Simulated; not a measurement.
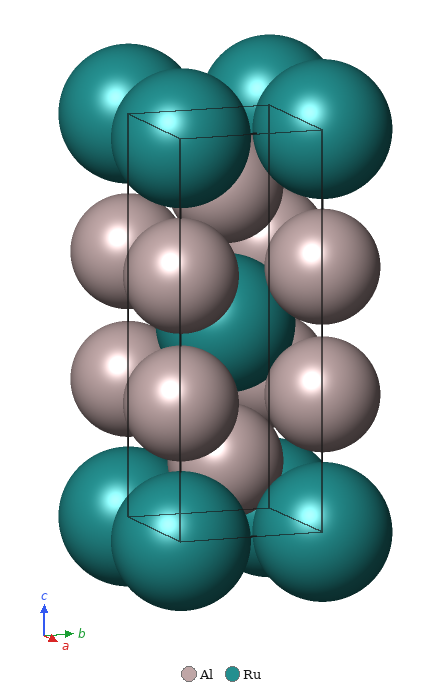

The crystal in a space-filling representation, seen slightly off an axis. The lines enclose the conventional unit cell; boundary atoms appear with their images. Cell: a = 3.151 Å, b = 3.151 Å, c = 8.539 Å, α = 90.00°, β = 90.00°, γ = 90.00°.

Notes on the structure:

It has the composition Al$_{2}$Ru. The structure has I4/mmm (No. 139) symmetry and a body-centred tetragonal lattice. Content of the cell: 4 Al, 2 Ru (Z = 2).

It goes back to a structure listed in the Materials Project. It was relaxed at fixed volume with DFT r2SCAN, scalar-relativistic, plane waves, PAW.

At this level of theory the cell isn't at rest (stretched, at -5 GPa), so its distances can differ from those at equilibrium, the more so the softer the solid.

Cost: a run of the r2SCAN fixed-volume relaxation behind this (3 atoms in its input) took 66 s (wall time) on one thread of Intel Xeon 6975P-C (Granite Rapids), with a peak memory of 0.74 GiB. The host was shared with other jobs. The program was a development build.
